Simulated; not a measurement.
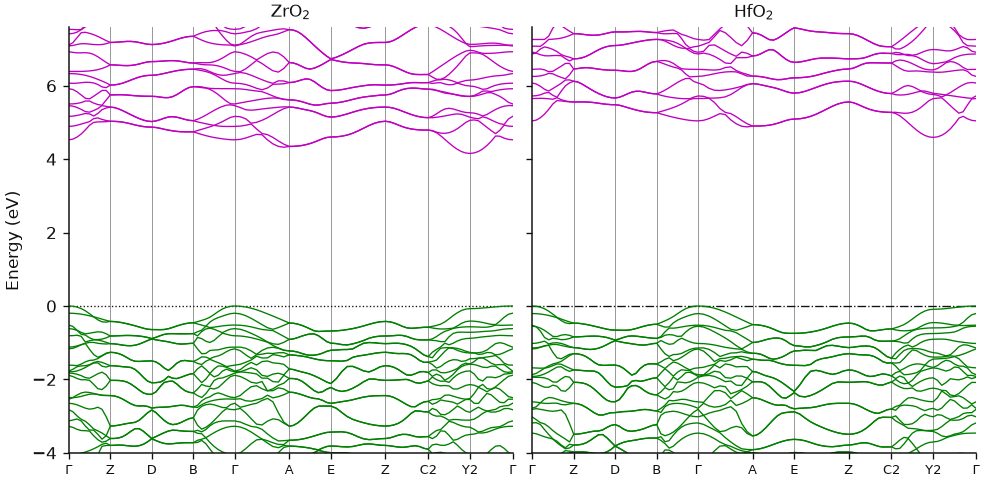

Band structures of two compounds with space group P2_1/c and 12 atoms in the cell that differ in one element, each in its own cell. Zero is the valence-band top, or the Fermi level for a metal. Method: DFT r2SCAN, scalar-relativistic, plane waves, PAW, no spin polarisation.

**What does putting Hf in place of Zr do to the gap?**

Gaps along the path: ZrO$_{2}$ 4.16 eV (indirect), at 11.8 Å³ per atom; HfO$_{2}$ 4.59 eV (indirect), at 11.5 Å³ per atom. Going from Zr to the heavier Hf widens the gap by 0.44 eV.

Spin-orbit coupling is left out, which matters for Hf.

Run times: of two timed runs behind this (r2SCAN single point), the shorter took 2.9 min of wall time and the longer 3.4 min, on 2 threads of Arm Neoverse V2 or Intel Xeon Platinum 8488C (Sapphire Rapids). Shared hosts; development build.
